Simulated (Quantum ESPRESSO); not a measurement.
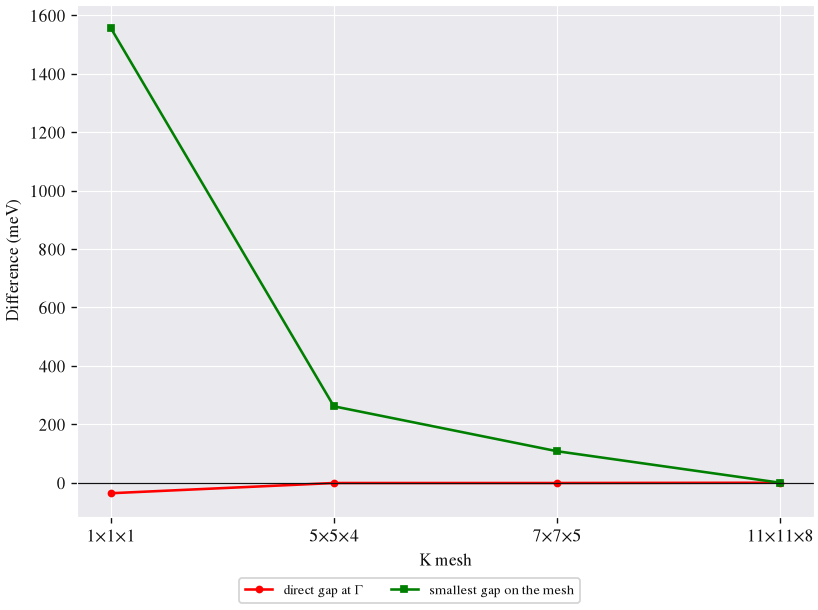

Gaps of P, space group Cmce (No. 64), 4 atoms in the primitive cell (a = 5.71 Å, b = 5.71 Å, c = 4.54 Å, α = 90.00°, β = 90.00°, γ = 146.44°) as the k mesh is raised, all else fixed. The plot shows differences from the last run. Method: PBE, PseudoDojo 0.5 SR PBE stringent, no spin polarisation, no spin-orbit coupling, 599 eV cutoff, Fermi-Dirac smearing of 0.05 eV (Quantum ESPRESSO 7.5).

**How well are these gaps converged with the k mesh?**

The direct gap at Γ starts −36 meV from the last run and stays within 10 meV of it from 5×5×4 on. The smallest gap on the mesh also hangs on how near the points fall to the band edges: over the last three meshes it lies between 0.175 and 0.436 eV, so it isn't settled to 10 meV.

```csv
k mesh,direct gap at Γ (eV),smallest gap on the mesh (eV)
1×1×1,1.732,1.732
5×5×4,1.767,0.436
7×7×5,1.767,0.283
11×11×8,1.768,0.175
```

LDA, GGA and most meta-GGA functionals understate gaps.

Timing: 4 timed runs behind this (PBE single point; inputs of 4 atoms) took 1.4 s to 2.7 min of wall time each, on one thread of Arm Neoverse V2. Launch command: `OMP_NUM_THREADS=1 pw.x -in pw.in > pw.out`. The hosts were shared with other jobs, which can slow a run.
